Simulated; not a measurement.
**Single-point calculation, with input and output: Sr$_{3}$Ti$_{2}$O$_{7}$ (part 2 of 2)**

Sr$_{3}$Ti$_{2}$O$_{7}$ (I4/mmm, 12 atoms in the cell); DFT r2SCAN, scalar-relativistic, plane waves, PAW, spin-polarised; cutoff 500 eV, 6×6×6 k-mesh, Gaussian smearing of 0.1 eV, collinear spins. The structure derives from an entry of the Crystallography Open Database.

Geometry of the input (Å; fractional positions):
```
-1.9495  1.9495  10.2000
1.9495  -1.9495  10.2000
1.9495  1.9495  -10.2000
Sr 0.5000  0.5000  0.0000
Sr 0.3150  0.3150  0.0000
Sr 0.6850  0.6850  0.0000
Ti 0.0950  0.0950  0.0000
Ti 0.9050  0.9050  0.0000
O  0.0000  0.0000  0.0000
O  0.1900  0.1900  0.0000
O  0.8100  0.8100  0.0000
O  0.5950  0.0950  0.5000
O  0.0950  0.5950  0.5000
O  0.4050  0.9050  0.5000
O  0.9050  0.4050  0.5000
```

```
this state was not tested for a lower state beside it, because the mixer in use, unlike msr1, does not test its closes by its own steps (another_mixer; see scf.mixing.algorithm and scf.lower_state_search)
SCF converged after 18 iterations
Magnetization: 0.0000 μB (48.0000 up, 48.0000 down)
Absolute magnetization: 0.0000 μB (∫|ρ↑−ρ↓|, with the PAW one-centre terms)
Spin contamination: 0.0000 ħ² per cell (⟨S²⟩ above its minimum at these occupations)
Per-site moments (μB) at R_I (Å): [(-4.658266278841049e-8, 1.1339167000059451), (5.769515006775287e-8, 1.051874484375), (5.7695150017556806e-8, 1.0518744843749994), (2.910677037185391e-7, 0.7994246081249999), (2.9106770362674954e-7, 0.7994246081249994), (1.6822909101048897e-7, 0.7994246081249994), (-9.89394773102607e-7, 0.7994246081249999), (-9.893947731176391e-7, 0.7994246081250008), (1.5196386403046143e-7, 0.80416875), (1.5196386388127754e-7, 0.80416875), (1.5196386392944057e-7, 0.80416875), (1.5196386392247913e-7, 0.80416875)]
Free energy (F): -19676.665242 eV
Harris-Foulkes:  -19676.665242 eV  (|F-HF|=7.28e-12)
Internal energy: -19676.665242 eV  (E = F + TS)
E sigma→0 (E₀):  -19676.665242 eV
Fermi energy:    10.266688 eV
--- Per-component energies (eV) ---
  E_band       = -574.848606
  E_kinetic    = 2529.610747
  E_local      = -6600.491941  (includes V_loc(G=0)·N_el)
  E_nonlocal   = 937.688135
  E_hartree    = 2376.669896
  E_xc         = -1202.784876
  E_vxc        = -1555.877229  (∫ρ·V_xc dr)
  E_paw        = -11374.349771  (= ΣΔE_a)
  E_vpaw       = -733.865559  (= ΣTr[D̂ρ^β])
  E_aug_tail   = 0.007752  (compensation charges beyond the density's cutoff)
  E_vtau       = 94.739686  (kinetic-family band-sum trace: ∫τ·v_τ [+ j·A + Jᵃ·Aᵃ] dr)
  E_ewald      = -6341.846575
  E_core_change = -1.168610  (= ΣΔE_core)
  E_smearing   = -0.000000  (= −TS)
  E_closure    = 0.000000  (closes the sum)
  Σ components = -19676.665242   (vs F -19676.665242, Δ=0.00e0)
--- Forces (eV/Å), atoms counted from 1 ---
  atom   1  Sr     0.00000000    -0.00000000     0.00000000
  atom   2  Sr     0.00000000    -0.00000000     0.33829756
  atom   3  Sr    -0.00000000    -0.00000000    -0.33829756
  atom   4  Ti     0.00000000    -0.00000000     0.60395445
  atom   5  Ti    -0.00000000    -0.00000000    -0.60395445
  atom   6  O     -0.00000000     0.00000000     0.00000000
  atom   7  O      0.00000000     0.00000000     0.89638390
  atom   8  O     -0.00000000     0.00000000    -0.89638390
  atom   9  O     -0.00000000    -0.00000000    -0.12091972
  atom  10  O      0.00000000    -0.00000000    -0.12091972
  atom  11  O      0.00000000    -0.00000000     0.12091972
  atom  12  O     -0.00000000     0.00000000     0.12091972
  max |Σ_I F_I| component: 2.50e-16 eV/Å
--- Stress (GPa, compression-positive) ---
        0.343700      -0.000000       0.000000
       -0.000000       0.343700       0.000000
        0.000000      -0.000000       2.324985
  P = ⅓ Tr σ = 1.0041 GPa (10.041 kbar)
--- Band table (eV; the first three rows and the last of 60) ---
  k-point 0 ↑: bands = ["-49.3650", "-49.3642", "-24.7510", "-24.6949", "-24.6410", "-24.5779", "-24.5779", "-24.5762", "-24.5762", "-24.5203", "-24.4778", "-9.4827", "-9.3276", "-8.3774", "-8.3581", "-8.2978", "-7.7435", "-7.6976", "-6.1272", "-6.1272", "-6.0086", "-6.0086", "-5.9196", "-5.9196", "-5.8607", "-5.7970", "-5.5256", "5.3815", "6.2204", "6.2204", "6.2318", "6.2318", "6.4732", "6.5670", "7.1313", "7.1313", "7.2163", "7.2202", "7.5888", "7.6861", "7.6861", "8.0369", "8.0369", "8.5023", "8.5023", "8.7469", "8.7639", "8.7639", "11.4920", "11.5787", "12.0114", "12.0114", "13.1370", "13.1370", "13.9267", "13.9278", "14.1387", "14.2473", "14.8006", "15.4034", "15.7718"]
  k-point 1 ↑: bands = ["-49.3642", "-49.3634", "-24.7344", "-24.6977", "-24.6574", "-24.5977", "-24.5959", "-24.5819", "-24.5615", "-24.5260", "-24.4854", "-9.2329", "-9.1803", "-8.3692", "-8.3244", "-8.3120", "-7.9003", "-7.8295", "-6.1493", "-6.0272", "-5.9982", "-5.9388", "-5.9102", "-5.8452", "-5.8085", "-5.6447", "-5.5519", "5.3529", "5.5116", "5.7768", "5.9364", "6.0223", "6.1232", "6.2699", "6.3207", "6.6851", "6.8432", "7.0561", "7.1073", "7.7227", "7.9031", "7.9583", "8.0073", "8.1224", "8.1827", "8.2659", "8.3722", "8.7211", "12.3044", "12.3565", "12.3858", "12.4365", "13.1786", "13.2526", "14.6767", "14.9313", "15.1296", "15.1585", "15.5239", "16.2861", "16.3691"]
  k-point 2 ↑: bands = ["-49.3628", "-49.3620", "-24.7096", "-24.6921", "-24.6372", "-24.6352", "-24.6280", "-24.6002", "-24.5798", "-24.5416", "-24.5047", "-8.8396", "-8.6514", "-8.3503", "-8.2216", "-8.1941", "-7.8963", "-7.7924", "-6.1823", "-6.1666", "-6.1593", "-6.0748", "-5.8742", "-5.8614", "-5.7899", "-5.6478", "-5.6360", "4.8379", "5.0182", "5.2744", "5.3022", "5.3022", "5.4090", "5.4805", "5.5585", "5.7012", "6.0368", "6.2589", "6.9895", "7.4981", "7.7277", "7.9389", "8.1298", "8.4606", "8.4908", "8.5350", "8.5455", "8.9054", "13.1249", "13.1957", "13.4531", "13.5353", "13.5635", "13.7048", "15.2323", "15.3959", "15.9709", "16.9240", "17.1053", "17.1427", "17.3967"]
  k-point 29 ↓: bands = ["-49.3650", "-49.3642", "-24.7417", "-24.7120", "-24.6319", "-24.5779", "-24.5779", "-24.5762", "-24.5762", "-24.5225", "-24.4769", "-9.4488", "-9.3801", "-8.3775", "-8.3581", "-8.1982", "-7.9005", "-7.6179", "-6.1299", "-6.1299", "-6.0014", "-6.0014", "-5.9845", "-5.9241", "-5.9241", "-5.6620", "-5.5386", "5.2928", "6.2080", "6.2080", "6.2336", "6.2336", "6.3238", "6.7223", "7.1616", "7.1616", "7.2027", "7.6113", "7.6907", "7.8349", "7.8349", "7.8667", "7.8667", "8.2768", "8.4809", "8.4809", "8.7555", "8.7555", "11.4951", "11.5753", "12.1880", "12.1880", "12.9771", "12.9771", "13.8894", "13.9359", "14.0732", "14.5289", "14.7928", "15.4850", "15.8033"]
--- Löwdin populations: 12 sites ---
  site symbol       q [e]    m [muB]
     0     Sr      8.2538    -0.0000
     1     Sr      8.2834     0.0000
     2     Sr      8.2834     0.0000
     3     Ti     10.7212     0.0000
     4     Ti     10.7212     0.0000
     5      O      6.9157     0.0000
     6      O      7.1071    -0.0000
     7      O      7.1071    -0.0000
     8      O      6.9296     0.0000
     9      O      6.9296     0.0000
    10      O      6.9296     0.0000
    11      O      6.9296     0.0000
  spilling = 0.009256 (of n_electrons = 96.000000)
```

File populations.tsv
```
# site	symbol	l	j	q_up	q_dn
# orbitals = lowdin
# n_electrons = 96.000000
# spilling = 0.009256
0	Sr	0_4S	-	0.977202	0.977202
0	Sr	0_5S	-	0.161824	0.161824
0	Sr	1_4P	-	2.987888	2.987888
1	Sr	0_4S	-	0.978684	0.978684
1	Sr	0_5S	-	0.175011	0.175010
1	Sr	1_4P	-	2.988001	2.988001
2	Sr	0_4S	-	0.978684	0.978684
2	Sr	0_5S	-	0.175011	0.175010
2	Sr	1_4P	-	2.988001	2.988001
3	Ti	0_3S	-	0.953284	0.953284
3	Ti	0_4S	-	0.241903	0.241903
3	Ti	1_3P	-	2.993645	2.993645
3	Ti	2_3D	-	1.171777	1.171776
4	Ti	0_3S	-	0.953284	0.953284
4	Ti	0_4S	-	0.241903	0.241903
4	Ti	1_3P	-	2.993645	2.993645
4	Ti	2_3D	-	1.171777	1.171776
5	O	0_2S	-	0.894777	0.894777
5	O	1_2P	-	2.563081	2.563081
6	O	0_2S	-	0.920297	0.920297
6	O	1_2P	-	2.633254	2.633254
7	O	0_2S	-	0.920297	0.920297
7	O	1_2P	-	2.633254	2.633254
8	O	0_2S	-	0.894713	0.894713
8	O	1_2P	-	2.570095	2.570095
9	O	0_2S	-	0.894713	0.894713
9	O	1_2P	-	2.570095	2.570095
10	O	0_2S	-	0.894713	0.894713
10	O	1_2P	-	2.570095	2.570095
11	O	0_2S	-	0.894713	0.894713
11	O	1_2P	-	2.570095	2.570095
```

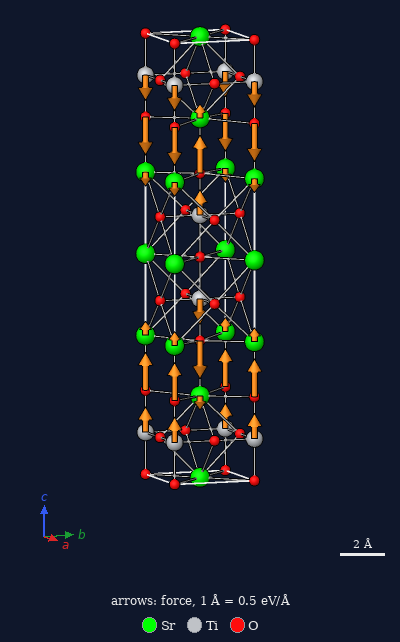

*Forces on the atoms as orange arrows (ball-and-stick view of the cell 2 times as large as that of the calculation, set on its symmetry axes, seen slightly off an axis).*

The largest act on O7, O8 (0.90 eV/Å); Ti4, Ti5 (0.60 eV/Å); Sr2, Sr3 (0.34 eV/Å). Atoms are counted from 1 in the order of the input and aren't labelled in the picture. The geometry is not a stationary point of this energy.

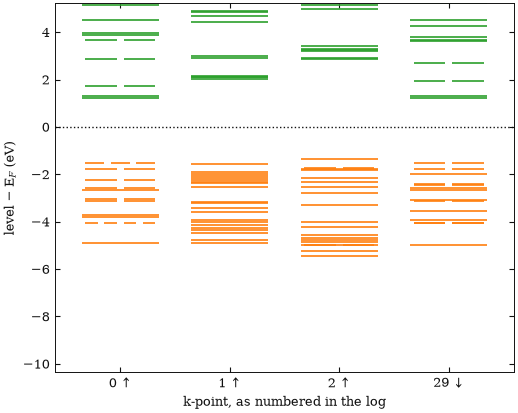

*Kohn–Sham levels near the Fermi level (dotted) at the few k-points that the log prints; levels within 0.02 eV of each other stand side by side.*

Among these points the highest filled and lowest empty levels are 2.59 eV apart; the gap on the full mesh, 2.45 eV, has an edge at a point that isn't printed.

Results in brief

- outcome: converged
- space group (tolerance 0.01 Å): I4/mmm (139)
- electrons treated: 96
- free energy: −19676.6652 eV
- Fermi energy: 10.267 eV
- gap on the k-point mesh: 2.45 eV
- net moment of the cell: 0.00 μB
- integrated absolute moment: 0.00 μB
- pressure: 1.00 GPa
- largest force (length of the vector): 0.896 eV/Å
- hardware: 2 threads of Intel Xeon @ 2.50GHz (Skylake/Cascade Lake), 189 GiB of memory available, shared host
- wall time: 2.7 min (CPU time 5.1 min)
- peak memory: 1.1 GiB

Remarks

The electronic state found may not be the lowest one. The program warns: starting moments were lost or changed; no lower state was ruled out.
